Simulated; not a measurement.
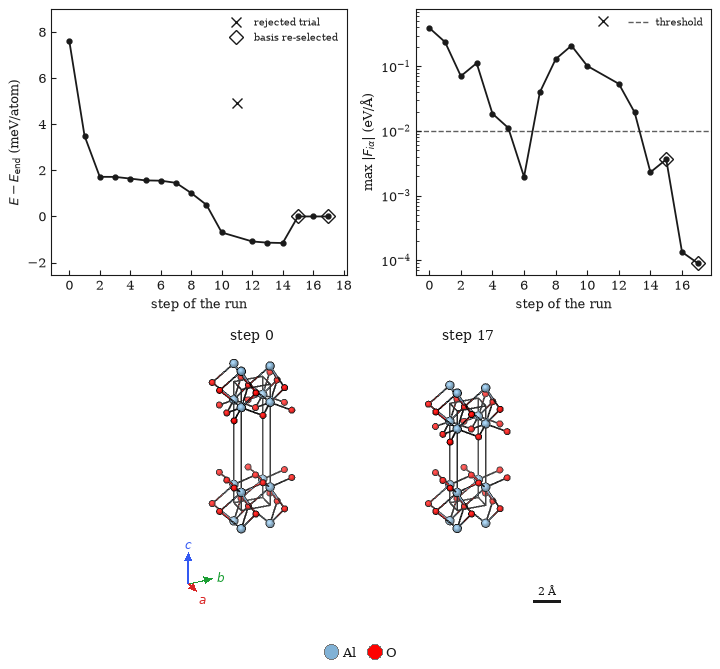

First and last geometry of a relaxation of a crystal of Al2O3 (set up in P-6m2), with the history of the run. Style: ball-and-stick. Shown: the cell of the calculation, slightly off an axis.

The run lets cell and atoms move.

Theory: Kohn-Sham DFT of a periodic cell, r2SCAN, built-in PAW.

Input file:
```yaml
crystal:
  lattice:
    - [2.8843249483, 0.0, 0.0]
    - [-1.4421624742, 2.497898678, 0.0]
    - [0.0, 0.0, 9.33675446]
  atoms:
    - { symbol: Al, position: [0.0, 0.0, 0.85000767] }
    - { symbol: Al, position: [0.0, 0.0, 0.14999233] }
    - { symbol: O, position: [0.3333333333, 0.6666666667, 0.77768308] }
    - { symbol: O, position: [0.6666666667, 0.3333333333, 0.0] }
    - { symbol: O, position: [0.3333333333, 0.6666666667, 0.22231692] }
hamiltonian:
  xc: r2scan
  pseudopotentials: { kind: paw }
kpoints:
  mp_grid: { grid: [11, 11, 3] }
scf:
  occupations: { method: fermi_dirac, width: 0.05 }
output:
  forces: true
  stress: true
  eigenvalues: true
relax:
  f_tol: 0.01
  max_steps: 40
  cell: { stress_tol: 0.05 }
```

Command:
```bash
dft run input.yaml --threads 2 --pin off --max-ram 5632MiB --backend cpu --events-out ev --progress --plain --runs-dir out
```

Question: What do the curves and the structures tell?

Answer: It converged. After 14 accepted moves (17 points after the start) the energy has fallen by 7.6 meV per atom. The largest force component goes from 0.39 to under 0.0001 eV/Å. Pressure: −4.52 GPa at the start and 0.00 GPa at the end. The line search rejected the trial step at point 11 of the run, counted from 0. The SCF was repeated twice at an unchanged geometry on a basis and grid sized afresh for the cell, which shifted the energy by 1.2 meV per atom at most. The largest moves relative to the cell, 0.35 Å, are those of O atoms. By element the largest moves are O 0.35 Å, Al 0.24 Å. The drawn cell changes as follows: a = b 2.884 → 2.856 Å (−1.0 %), c 9.337 → 7.662 Å (−17.9 %); the volume changes by −19.6 %. Among the contacts that change: Al–O 2.176 → 2.154 Å, Al–O 1.797 → 1.779 Å. The space group stays P-6m2 (No. 187).

```
step  E − E(0), meV/atom  largest force component, eV/Å  pressure, GPa  volume, Å³/atom                      note
   0                0.00                         0.3942          -4.52           13.454                          
   1               -4.11                         0.2380          -2.52           13.321                          
   2               -5.89                         0.0707           0.19           13.123                          
   3               -5.89                         0.1123           0.11           13.124                          
   4               -5.97                         0.0186           0.03           13.126                          
   5               -6.05                         0.0112           0.00           13.001                          
   6               -6.06                         0.0020          -0.02           12.985                          
   7               -6.15                         0.0398          -0.08           12.835                          
   8               -6.59                         0.1292           0.07           12.198                          
   9               -7.11                         0.2096           0.59           11.556                          
  10               -8.30                         0.1017           1.20           10.857                          
  11               -2.70                         0.5064          -2.41           11.494                  rejected
  12               -8.69                         0.0537          -0.31           10.883                          
  13               -8.75                         0.0194           0.03           10.853                          
  14               -8.76                         0.0023           0.01           10.821                          
  15               -7.61                         0.0036           0.04           10.821  same geometry, new basis
  16               -7.61                         0.0001           0.00           10.822                          
  17               -7.61                         0.0001           0.00           10.822  same geometry, new basis
```

Limits of the set-up: without a dispersion correction the spacing of layers or molecules that only dispersion holds together is unreliable.

Run time: a run of the r2SCAN cell relaxation behind this (5 atoms in its input) needed 87 s of wall time on 2 threads of Arm Neoverse V2, with a peak memory of 0.53 GiB. The host was shared with other jobs. The program was a development build.
